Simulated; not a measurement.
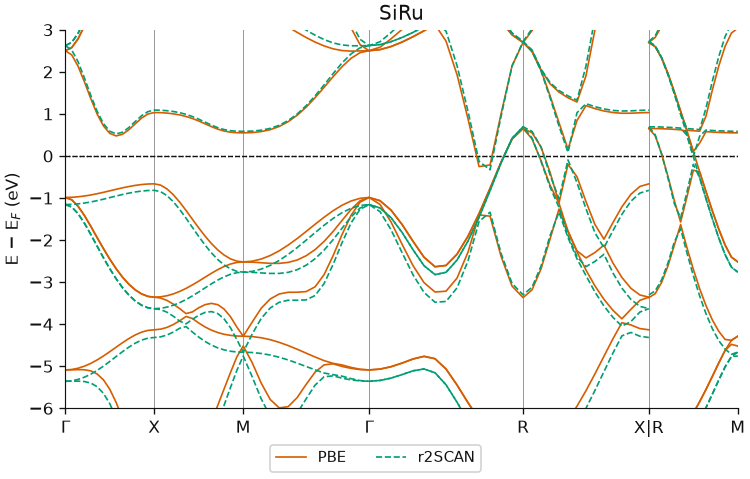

Band structures of SiRu, space group Pm-3m, 2 atoms in the cell, by two methods on the same cell. Each is counted from its own Fermi level.

> How do the methods compare?

Both give a metal. The 5 bands that come within 1 eV of the Fermi level differ by 0.15 eV on average and by 0.38 eV at most (between R and X).

Settings. PBE: DFT PBE, scalar-relativistic, plane waves, PAW, no spin polarisation, 18×18×18 k mesh, 420 eV cutoff. r2SCAN: DFT r2SCAN, scalar-relativistic, plane waves, PAW, no spin polarisation, 18×18×18 k mesh, 500 eV cutoff, Gaussian smearing of 0.1 eV.

Cost: of two timed runs behind this, the shorter needed 19 s of wall time and the longer 30 s, on one thread of Intel Xeon Platinum 8488C (Sapphire Rapids). Shared hosts; development build.
